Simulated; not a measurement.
System: AlRu, space group Pm-3m (No. 221).

The given structure:
```
Al Ru
1.0
     2.99160    0.00000    0.00000
     0.00000    2.99160    0.00000
     0.00000    0.00000    2.99160
Al Ru
1 1
Direct
  0.00000 0.00000 0.00000
  0.50000 0.50000 0.50000
```

Calculation: periodic Kohn-Sham DFT of a crystal at fixed atoms, scaled to the stated factor times the given cell; pressure positive in compression, energy less spherical unpolarised free atoms. Level: PBEsol.

method all-electron LAPW; relativity scalar; k mesh 12×12×12; occupations Fermi–Dirac; smearing width 0.05 eV; basis error target 1 (meV/atom); nucleus Gaussian.

V(given) is 13.39 Å³/atom.

Predict the energy less free atoms and pressure against V/V(given). The V/V(given) takes the values 0.94, 0.96, 0.98, 0.99, 1.00, 1.01, 1.02, 1.04, 1.06.

A third-order Birch–Murnaghan fit gives V0 = 13.17 Å³/atom, B0 = 219 GPa and B′ = 4.4. The energy less free atoms is −7.7449 eV/atom at V/V(given) 0.94 and −7.7173 eV/atom at 1.06; the lowest computed point is at V/V(given) 0.98 (−7.7642 eV/atom). The pressure falls from 11.1 GPa at V/V(given) 0.94 to −13.9 GPa at 1.06, and changes sign near 0.98.

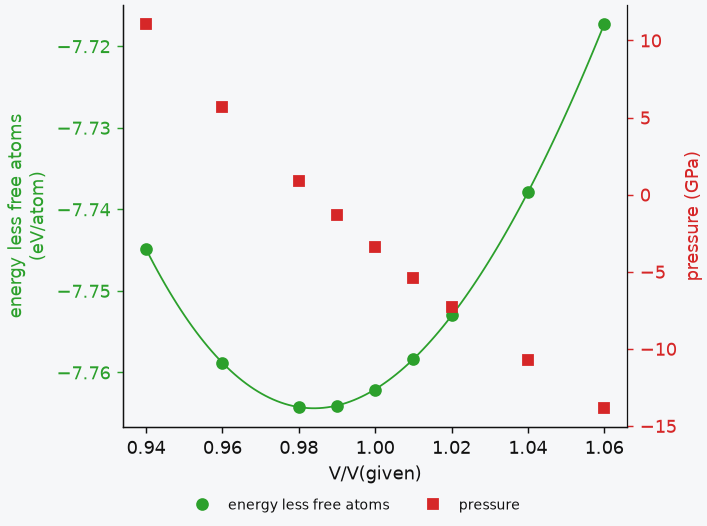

Timing: 9 timed runs behind this (inputs of 2 atoms) took 15 to 19 s of wall time each (median 16 s), on one thread of Arm Neoverse V2. Launch command: `dft run input.yaml --threads 1 --pin off --max-ram 3072MiB --backend cpu --events-out ev --progress --plain --runs-dir out`. The hosts were shared with other jobs. The program was a development build.
